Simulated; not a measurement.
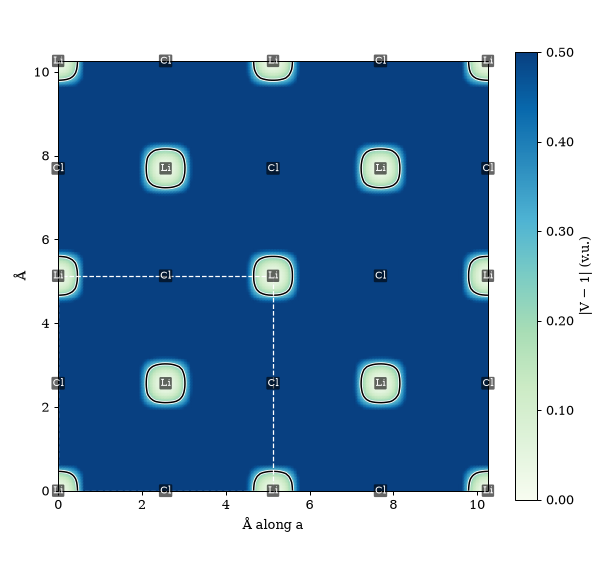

Bond-valence mismatch |V − 1| for Li+ in LiCl in space group Fm-3m on the section z = 0.000 (parallel to a and b; the dashed line is one cell); the black line is the 0.25 v.u. contour, and values above the scale's top are cut off.

At each point the valence sum V of a Li+ ion is computed from the anions within 5 Å (s = exp((R0 − d)/b), R0 fitted to published crystal structures with b = 0.37 Å; R0: Li+–Cl 1.904 Å). The other Li+ ions are ignored. This is an empirical screen for pathways, not an energy calculation.

The cell is taken from a calculation's input that goes back to an entry of the Crystallography Open Database (an earlier step may have relaxed or displaced it).

```yaml
crystal:
  lattice:
    - [5.12952, 0.00000, 0.00000]
    - [0.00000, 5.12952, 0.00000]
    - [0.00000, 0.00000, 5.12952]
  atoms:
    - { symbol: Li, position: [0.00000, 0.00000, 0.00000] }
    - { symbol: Cl, position: [0.00000, 0.00000, 0.50000] }
    - { symbol: Li, position: [0.00000, 0.50000, 0.50000] }
    - { symbol: Cl, position: [0.00000, 0.50000, 0.00000] }
    - { symbol: Li, position: [0.50000, 0.00000, 0.50000] }
    - { symbol: Cl, position: [0.50000, 0.00000, 0.00000] }
    - { symbol: Li, position: [0.50000, 0.50000, 0.00000] }
    - { symbol: Cl, position: [0.50000, 0.50000, 0.50000] }
```

Question: In the whole crystal, how are the regions below 0.25 v.u. connected (counting the regions that come within 0.6 Å of a Li site)?

Answer: No path at this level: the regions are isolated pockets that do not connect across cells.

Question: At which mismatch do paths open?

Answer: No path opens below 0.7 v.u. These are grid estimates, good to about 0.1 v.u.

Question: What is the valence sum at the Li sites themselves?

Answer: 1.01 v.u., against the formal 1.

Timing: the PBE single point behind this (16 atoms in its input) took 1.8 s (wall time) on 4 threads (processor not recorded). Command: `dft run input.yaml --threads 4 --pin off --max-ram 5120MiB --backend cpu --events-out ev --progress --plain --runs-dir out`. The program was a development build.
